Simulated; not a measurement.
**W: geometry relaxation (part 1 of 2)**

The run: geometry relaxation of W (slab, 4 atoms in the cell). Method and program: DFT PBE, scalar-relativistic, plane waves, PAW, PAW set soft_1, no spin polarisation.

The structure derives from an entry of the Crystallography Open Database. The input holds or restrains some coordinates. Figures and captions count atoms from 1; the log counts them from 0 in places.

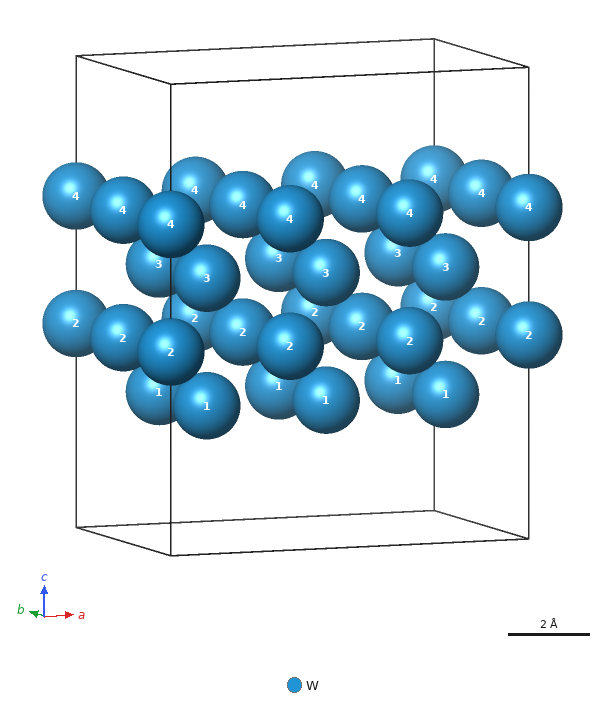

Figure 1. The structure as given in the input (spheres-only view of the 3 × 2 repeat of the cell, with the vacuum cut short, seen slightly off an axis; atoms are numbered from 1 in the order of the input). An atom can appear more than once, as a periodic image.

### Input file
```yaml
crystal:
  lattice:
    - [3.183699169, 0.0, 0.0]
    - [0.0, 3.183699169, 0.0]
    - [0.0, 0.0, 18.7755487535]
  atoms:
    - { symbol: W, position: [0.5, 0.5, 0.3728253215] }
    - { symbol: W, position: [0.0, 0.0, 0.4576084405] }
    - { symbol: W, position: [0.5, 0.5, 0.5423915595] }
    - { symbol: W, position: [0.0, 0.0, 0.6271746785] }
basis:
  ecutwfc: 420
kpoints:
  mp_grid: { grid: [9, 9, 1] }
hamiltonian:
  xc: pbe
  pseudopotentials: { kind: paw, paw: { folder: soft_1 } }
scf:
  occupations: { method: gaussian, width: 0.1 }
output:
  forces: true
  eigenvalues: true
relax:
  adjacent_minimum: "off"
  f_tol: 0.03
  max_steps: 50
  constraints: [{ sites: [0, 1] }]
efield:
  axis: 3
  dipole_correction: true
  ramp_width: 0.04
```

Launched with:
```bash
dft run input.yaml --threads 4 --pin off --max-ram 12288MiB --backend cpu --events-out ev --progress --plain --runs-dir out
```

### Output
```
Engine: dft, x86_64-unknown-linux-gnu
Pseudopotentials: kind: paw
Pseudopotential: W, paw, valence charge 14, recommended cutoff 420 eV (normal), [file]
Functional definition: PBE
  parameter kappa = 0.804
  parameter beta = 0.06672455060314922
  exchange = pbe_x(kappa = kappa, mu = beta*pi^2/3)
  correlation = pbe_c(beta = beta)
Crystal: 4 atoms, lattice volume = 190.308 Å³
Basis set: ecut = 420 eV, 3719 PW (Γ), exchange–correlation on 48×48×256 points (8 copies of the dense FFT grid, shifted against one another)
Bands: 34, of which v1, the nominal top of the filled ones, is band 28 counted from 1 (27 counted from 0)
Symmetry: 8 space group operations
k-points: 15 of 81
Non-local potential: W, projectors of the file, l = 0: 3, l = 1: 2, l = 2: 2, l = 3: 1
PAW form: soft (Blöchl's): semilocal exchange-correlation on the pseudo side does not see the compensation charge
PAW one-centre angular grid: W, 590 points (default); XC on 64 Gauss nodes
Initial density: superposition of atomic densities (neutral atoms: chi_scale 0, normalization atom)
Initial wavefunctions: pseudopotential atomic-orbital guess
Functional: x = pbe(κ = 0.804, μ = 0.2195149727645171), c = pbe(β = 0.06672455060314922)
SCF iter   1: F=—  HF=-41541.632441 eV  |F-HF|=—  |Δ(HF+E_count)|=         —  Δρ=4.83e-2  dr2=2.80e1  ethr=3.10e-3  p=0.000 e·Å  D=3.02e-14 V/Å  ΔV_dip=-0.00 eV  dr2_dipole=1.82e-6  V_vac-E_F(+/−)=6.60/6.60 eV  ⟨swp⟩=7.7  Hψ=2324  notcnv=0
efield: sawtooth ramp at fractional position 0.9800 (placed from the atoms, in the widest stretch of the axis that holds none; the zero of the levels goes with the place), width 0.0400; the density the first Hamiltonian is built on has a dipole p = 0.000 e·Å; the dipole correction subtracts the counter field D = 3.02e-14 V/Å, which shifts the + side's vacuum level by -0.00 eV against the − side's; the planar-averaged density in the ramp window peaks in size at 7.7e-7 e/Å³
preconditioner: auto → LDOS  [metal: Δε(μ)=0.115 eV  Ē_g=4.702 eV  σ=0.100 eV  W_gap=0.47  n_scr=40 (ndim 8)  ℏωp=13.2 eV  f_vac=0.534  D(μ)=2.06/eV (n_scr^D=8)  β→1.0]
SCF iter   2: F=—  HF=-41549.047400 eV  |F-HF|=—  |Δ(HF+E_count)|=    7.41e0  Δρ=9.98e-2  dr2=2.11e2  ethr=3.10e-3  p=-0.000 e·Å  D=-4.19e-4 V/Å  ΔV_dip=0.01 eV  dr2_dipole=3.21e-4  V_vac-E_F(+/−)=0.40/0.39 eV  ⟨swp⟩=6.3  Hψ=1720  notcnv=0  defer=18  recentre
SCF iter   3: F=—  HF=-41538.916169 eV  |F-HF|=—  |Δ(HF+E_count)|=    1.01e1  Δρ=2.37e-2  dr2=7.34e0  ethr=3.10e-3  p=-0.000 e·Å  D=-6.78e-5 V/Å  ΔV_dip=0.00 eV  dr2_dipole=8.52e-7  V_vac-E_F(+/−)=5.49/5.48 eV  ⟨swp⟩=5.6  Hψ=1637  notcnv=0  defer=10
SCF iter   4: F=—  HF=-41538.227655 eV  |F-HF|=—  |Δ(HF+E_count)|=   6.89e-1  Δρ=6.16e-3  dr2=4.04e-1  ethr=3.10e-3  p=0.000 e·Å  D=4.68e-5 V/Å  ΔV_dip=-0.00 eV  dr2_dipole=3.53e-7  V_vac-E_F(+/−)=3.80/3.80 eV  ⟨swp⟩=3.4  Hψ=922  notcnv=0  defer=16
SCF iter   5: F=—  HF=-41538.204242 eV  |F-HF|=—  |Δ(HF+E_count)|=   2.34e-2  Δρ=2.49e-3  dr2=1.41e-1  ethr=7.21e-4  p=-0.000 e·Å  D=-9.84e-5 V/Å  ΔV_dip=0.00 eV  dr2_dipole=9.75e-7  V_vac-E_F(+/−)=3.93/3.93 eV  ⟨swp⟩=2.2  Hψ=612  notcnv=0  defer=13
SCF iter   6: F=—  HF=-41538.195603 eV  |F-HF|=—  |Δ(HF+E_count)|=   8.64e-3  Δρ=6.42e-4  dr2=1.01e-2  ethr=2.52e-4  p=-0.000 e·Å  D=-3.87e-5 V/Å  ΔV_dip=0.00 eV  dr2_dipole=1.28e-7  V_vac-E_F(+/−)=4.06/4.06 eV  ⟨swp⟩=1.7  Hψ=543  notcnv=0  defer=13
SCF iter   7: F=—  HF=-41538.195163 eV  |F-HF|=—  |Δ(HF+E_count)|=   4.40e-4  Δρ=1.55e-4  dr2=1.70e-4  ethr=1.80e-5  p=-0.000 e·Å  D=-2.65e-5 V/Å  ΔV_dip=0.00 eV  dr2_dipole=4.70e-7  V_vac-E_F(+/−)=4.18/4.18 eV  ⟨swp⟩=2.1  Hψ=674  notcnv=0  defer=13
SCF iter   8: F=-41538.195138 eV  HF=-41538.195144 eV  |F-HF|=6.89e-6  |Δ(HF+E_count)|=   1.85e-5  Δρ=4.85e-5  dr2=1.00e-5  ethr=4.02e-8  p=0.000 e·Å  D=1.51e-5 V/Å  ΔV_dip=-0.00 eV  dr2_dipole=1.97e-7  V_vac-E_F(+/−)=4.18/4.19 eV  ⟨swp⟩=11.1  Hψ=3164  notcnv=0
SCF 1 converged in 8 iterations: F = -41538.195138 eV  dr2 = 1.00e-5
  greatest PAW one-centre occupation: 0.999 electrons in one spin orbital (limit 2), on the W atom at site 1 (counted from 0), in its partial waves of l = 0
relax step   1: F+E_penalty+E_count = -41538.19513753 eV  Δ(F+E_penalty+E_count) = +0.000e0 eV  max|allowed force component| = 1.938e0 eV/Å  Δτ_max = 0.0000 Å  (8 SCF iters, dr2 threshold 2.25e-5 eV, accepted)
Initial density: handed on by an earlier stage of this run
Initial wavefunctions: those handed on with the density
SCF iter   1: F=—  HF=-41538.386567 eV  |F-HF|=—  |Δ(HF+E_count)|=         —  Δρ=1.51e-2  dr2=2.34e0  ethr=3.10e-3  p=0.000 e·Å  D=1.53e-5 V/Å  ΔV_dip=-0.00 eV  dr2_dipole=5.99e-1  V_vac-E_F(+/−)=4.32/4.32 eV  ⟨swp⟩=5.9  Hψ=1510  notcnv=0  defer=4
efield: sawtooth ramp at fractional position 0.9800 (handed on by an earlier solve), width 0.0400; the density the first Hamiltonian is built on has a dipole p = 0.000 e·Å; the dipole correction subtracts the counter field D = 1.53e-5 V/Å, which shifts the + side's vacuum level by -0.00 eV against the − side's; the planar-averaged density in the ramp window peaks in size at 5.8e-6 e/Å³
preconditioner: auto → LDOS  [metal: Δε(μ)=0.032 eV  Ē_g=4.181 eV  σ=0.100 eV  W_gap=0.18  n_scr=40 (ndim 8)  ℏωp=13.2 eV  f_vac=0.549  D(μ)=5.00/eV (n_scr^D=32)  β→1.0]
SCF iter   2: F=—  HF=-41538.294606 eV  |F-HF|=—  |Δ(HF+E_count)|=   9.20e-2  Δρ=5.28e-3  dr2=1.72e-1  ethr=3.10e-3  p=0.009 e·Å  D=8.34e-3 V/Å  ΔV_dip=-0.16 eV  dr2_dipole=4.52e-4  V_vac-E_F(+/−)=3.89/4.05 eV  ⟨swp⟩=2.1  Hψ=752  notcnv=0  defer=13
SCF iter   3: F=—  HF=-41538.277042 eV  |F-HF|=—  |Δ(HF+E_count)|=   1.76e-2  Δρ=1.79e-3  dr2=2.92e-2  ethr=3.07e-4  p=-0.002 e·Å  D=-1.54e-3 V/Å  ΔV_dip=0.03 eV  dr2_dipole=2.75e-3  V_vac-E_F(+/−)=4.18/4.16 eV  ⟨swp⟩=2.4  Hψ=822  notcnv=0  defer=14
SCF iter   4: F=—  HF=-41538.274551 eV  |F-HF|=—  |Δ(HF+E_count)|=   2.49e-3  Δρ=4.27e-4  dr2=1.67e-3  ethr=5.22e-5  p=-0.000 e·Å  D=-4.23e-4 V/Å  ΔV_dip=0.01 eV  dr2_dipole=4.36e-4  V_vac-E_F(+/−)=4.15/4.14 eV  ⟨swp⟩=2.1  Hψ=685  notcnv=0  defer=14
SCF iter   5: F=—  HF=-41538.274485 eV  |F-HF|=—  |Δ(HF+E_count)|=   6.56e-5  Δρ=1.24e-4  dr2=3.27e-5  ethr=1.79e-7  p=-0.000 e·Å  D=-1.14e-4 V/Å  ΔV_dip=0.00 eV  dr2_dipole=8.06e-6  V_vac-E_F(+/−)=4.14/4.14 eV  ⟨swp⟩=10.6  Hψ=2791  notcnv=0
SCF iter   6: F=-41538.274517 eV  HF=-41538.274513 eV  |F-HF|=4.54e-6  |Δ(HF+E_count)|=   2.76e-5  Δρ=5.80e-5  dr2=8.09e-6  ethr=5.84e-8  p=0.000 e·Å  D=1.74e-4 V/Å  ΔV_dip=-0.00 eV  dr2_dipole=2.53e-7  V_vac-E_F(+/−)=4.14/4.15 eV  ⟨swp⟩=6.3  Hψ=1894  notcnv=0
SCF 2 converged in 6 iterations: F = -41538.274517 eV  dr2 = 8.09e-6
  greatest PAW one-centre occupation: 0.999 electrons in one spin orbital (limit 2), on the W atom at site 2 (counted from 0), in its partial waves of l = 0
relax step   2: F+E_penalty+E_count = -41538.27451749 eV  Δ(F+E_penalty+E_count) = -7.938e-2 eV  max|allowed force component| = 1.830e0 eV/Å  Δτ_max = 0.1947 Å  (6 SCF iters, dr2 threshold 1.00e-4 eV, accepted)
iter 1 solved again at ethr=2.45e-3 eV; its pass at ethr=3.10e-3 eV (dr2=1.37e0 eV) is discarded
SCF iter   1: F=—  HF=-41538.422253 eV  |F-HF|=—  |Δ(HF+E_count)|=         —  Δρ=7.97e-3  dr2=1.26e0  ethr=2.45e-3  p=0.000 e·Å  D=1.74e-4 V/Å  ΔV_dip=-0.00 eV  dr2_dipole=4.93e-1  V_vac-E_F(+/−)=4.09/4.09 eV  ⟨swp⟩=1.1  Hψ=1767  notcnv=0  defer=12
efield: sawtooth ramp at fractional position 0.9800 (handed on by an earlier solve), width 0.0400; the density the first Hamiltonian is built on has a dipole p = 0.000 e·Å; the dipole correction subtracts the counter field D = 1.74e-4 V/Å, which shifts the + side's vacuum level by -0.00 eV against the − side's; the planar-averaged density in the ramp window peaks in size at 3.8e-6 e/Å³
preconditioner: auto → LDOS  [metal: Δε(μ)=0.018 eV  Ē_g=4.088 eV  σ=0.100 eV  W_gap=0.10  n_scr=40 (ndim 8)  ℏωp=13.2 eV  f_vac=0.546  D(μ)=7.69/eV (n_scr^D=60)  β→1.0]
SCF iter   2: F=—  HF=-41538.400968 eV  |F-HF|=—  |Δ(HF+E_count)|=   2.13e-2  Δρ=1.97e-3  dr2=3.28e-2  ethr=2.24e-3  p=0.004 e·Å  D=3.80e-3 V/Å  ΔV_dip=-0.07 eV  dr2_dipole=7.22e-3  V_vac-E_F(+/−)=4.11/4.18 eV  ⟨swp⟩=1.5  Hψ=523  notcnv=0  defer=12
SCF iter   3: F=—  HF=-41538.397345 eV  |F-HF|=—  |Δ(HF+E_count)|=   3.62e-3  Δρ=1.36e-3  dr2=1.12e-2  ethr=5.85e-5  p=0.005 e·Å  D=4.76e-3 V/Å  ΔV_dip=-0.09 eV  dr2_dipole=4.42e-4  V_vac-E_F(+/−)=4.08/4.17 eV  ⟨swp⟩=3.3  Hψ=1014  notcnv=0  defer=13
SCF iter   4: F=—  HF=-41538.395194 eV  |F-HF|=—  |Δ(HF+E_count)|=   2.15e-3  Δρ=2.13e-4  dr2=4.14e-4  ethr=2.00e-5  p=0.005 e·Å  D=4.58e-3 V/Å  ΔV_dip=-0.09 eV  dr2_dipole=9.19e-5  V_vac-E_F(+/−)=4.09/4.18 eV  ⟨swp⟩=2.3  Hψ=838  notcnv=0  defer=13
SCF iter   5: F=-41538.395188 eV  HF=-41538.395222 eV  |F-HF|=3.42e-5  |Δ(HF+E_count)|=   2.81e-5  Δρ=6.95e-5  dr2=3.48e-5  ethr=1.79e-7  p=0.005 e·Å  D=4.41e-3 V/Å  ΔV_dip=-0.08 eV  dr2_dipole=1.09e-5  V_vac-E_F(+/−)=4.09/4.18 eV  ⟨swp⟩=10.5  Hψ=2506  notcnv=0
SCF 3 converged in 5 iterations: F = -41538.395188 eV  dr2 = 3.48e-5
relax step   3: F+E_penalty+E_count = -41538.39518755 eV  Δ(F+E_penalty+E_count) = -1.207e-1 eV  max|allowed force component| = 1.718e-1 eV/Å  Δτ_max = 0.0886 Å  (5 SCF iters, dr2 threshold 1.00e-4 eV, accepted)
SCF iter   1: F=—  HF=-41538.399679 eV  |F-HF|=—  |Δ(HF+E_count)|=         —  Δρ=2.75e-3  dr2=8.77e-2  ethr=2.95e-3  p=0.005 e·Å  D=4.41e-3 V/Å  ΔV_dip=-0.08 eV  dr2_dipole=2.31e-2  V_vac-E_F(+/−)=4.10/4.18 eV  ⟨swp⟩=2.0  Hψ=817  notcnv=0  defer=6
efield: sawtooth ramp at fractional position 0.9800 (handed on by an earlier solve), width 0.0400; the density the first Hamiltonian is built on has a dipole p = 0.005 e·Å; the dipole correction subtracts the counter field D = 4.41e-3 V/Å, which shifts the + side's vacuum level by -0.08 eV against the − side's; the planar-averaged density in the ramp window peaks in size at 3.7e-6 e/Å³
preconditioner: auto → LDOS  [metal: Δε(μ)=0.028 eV  Ē_g=4.051 eV  σ=0.100 eV  W_gap=0.16  n_scr=40 (ndim 8)  ℏωp=13.2 eV  f_vac=0.544  D(μ)=6.82/eV (n_scr^D=50)  β→1.0]
SCF iter   2: F=—  HF=-41538.397176 eV  |F-HF|=—  |Δ(HF+E_count)|=   2.50e-3  Δρ=1.01e-3  dr2=8.08e-3  ethr=1.57e-4  p=0.002 e·Å  D=1.57e-3 V/Å  ΔV_dip=-0.03 eV  dr2_dipole=2.39e-7  V_vac-E_F(+/−)=4.15/4.18 eV  ⟨swp⟩=1.5  Hψ=659  notcnv=0  defer=13
SCF iter   3: F=—  HF=-41538.396523 eV  |F-HF|=—  |Δ(HF+E_count)|=   6.52e-4  Δρ=4.34e-4  dr2=2.64e-3  ethr=1.44e-5  p=0.004 e·Å  D=4.13e-3 V/Å  ΔV_dip=-0.08 eV  dr2_dipole=7.00e-4  V_vac-E_F(+/−)=4.10/4.18 eV  ⟨swp⟩=2.6  Hψ=857  notcnv=0  defer=13
SCF iter   4: F=—  HF=-41538.396397 eV  |F-HF|=—  |Δ(HF+E_count)|=   1.26e-4  Δρ=1.76e-4  dr2=3.10e-4  ethr=4.72e-6  p=0.004 e·Å  D=3.82e-3 V/Å  ΔV_dip=-0.07 eV  dr2_dipole=6.25e-5  V_vac-E_F(+/−)=4.10/4.17 eV  ⟨swp⟩=1.5  Hψ=560  notcnv=0  defer=13
SCF iter   5: F=—  HF=-41538.396338 eV  |F-HF|=—  |Δ(HF+E_count)|=   5.88e-5  Δρ=3.93e-5  dr2=1.07e-5  ethr=5.53e-7  p=0.004 e·Å  D=3.78e-3 V/Å  ΔV_dip=-0.07 eV  dr2_dipole=1.69e-6  V_vac-E_F(+/−)=4.10/4.18 eV  ⟨swp⟩=1.9  Hψ=613  notcnv=0  defer=13
SCF iter   6: F=-41538.396338 eV  HF=-41538.396339 eV  |F-HF|=1.19e-6  |Δ(HF+E_count)|=   1.20e-6  Δρ=1.42e-5  dr2=1.52e-6  ethr=3.29e-9  p=0.004 e·Å  D=3.85e-3 V/Å  ΔV_dip=-0.07 eV  dr2_dipole=2.86e-7  V_vac-E_F(+/−)=4.10/4.18 eV  ⟨swp⟩=11.2  Hψ=2559  notcnv=0
SCF 4 converged in 6 iterations: F = -41538.396338 eV  dr2 = 1.52e-6
relax step   4: F+E_penalty+E_count = -41538.39633820 eV  Δ(F+E_penalty+E_count) = -1.151e-3 eV  max|allowed force component| = 6.091e-2 eV/Å  Δτ_max = 0.0314 Å  (6 SCF iters, dr2 threshold 1.84e-6 eV, accepted)
```

A run of the PBE relaxation behind this (4 atoms in its input) took 10 s of wall time on 4 threads of Arm Neoverse V2, with a peak memory of 0.48 GiB. The host was shared with other jobs. The program was a development build.
